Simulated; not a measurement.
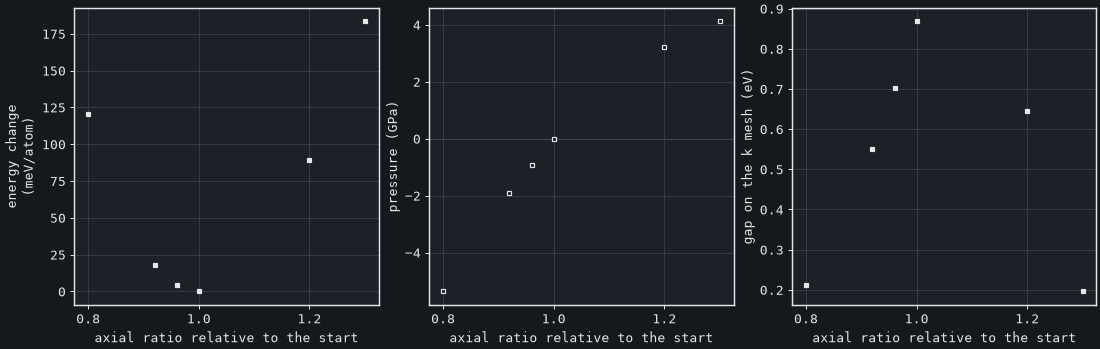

Plotted: energy change, pressure and gap on the k mesh against relative axial ratio for PtSe₂, space group P-3m1 (No. 164).

Starting cell:
```
CELL_PARAMETERS angstrom
3.75166 0.00000 0.00000
-1.87583 3.24903 0.00000
0.00000 0.00000 6.52688
ATOMIC_POSITIONS crystal
Pt 0.00000 0.00000 0.00000
Se 0.33333 0.66667 0.20019
Se 0.66667 0.33333 0.79981
```

Calculation: deformation of a crystal at fixed volume, lengths along the axis scaled against those across it, fractional coordinates fixed, by plane-wave density functional theory with PAW datasets, free energies less that of the undisturbed cell, pressure positive in compression; scalar-relativistic. Level: PBE, no spin polarisation.

wave cutoff 420 eV; k mesh 12×12×6; occupations Gaussian; smearing width 0.05 eV; k shift (0, 0, 0) (mesh steps); start relaxed; path axial; axis direction (0, 0, 1) (Cartesian unit vector).

The points at relative axial ratio 0.85, 1.05 and 1.10 are left out of the plot. What values does the calculation give there?

| axial ratio relative to the start | energy change (meV/atom) | pressure (GPa) | gap on the k mesh (eV) |
| --- | --- | --- | --- |
| 0.85 | 66 | −3.846 | 0.370 |
| 1.05 | 6 | 0.995 | 1.047 |
| 1.10 | 24 | 1.865 | 0.961 |

Keep in mind: the atomic fractions, and in a volume scan the shape, are frozen while scaling, which makes layered, chain and framework solids too stiff.

Timing: 9 of the runs behind this (PBE single point; inputs of 3 atoms) took 8.7 to 11 s of wall time each (median 10 s), on one thread of Intel Xeon Platinum 8259CL (Skylake/Cascade Lake). Launch command: `dft run input.yaml --threads 1 --pin off --max-ram 2560MiB --backend cpu --events-out ev --progress --plain --runs-dir out`. The hosts were shared, and the program was a development build.
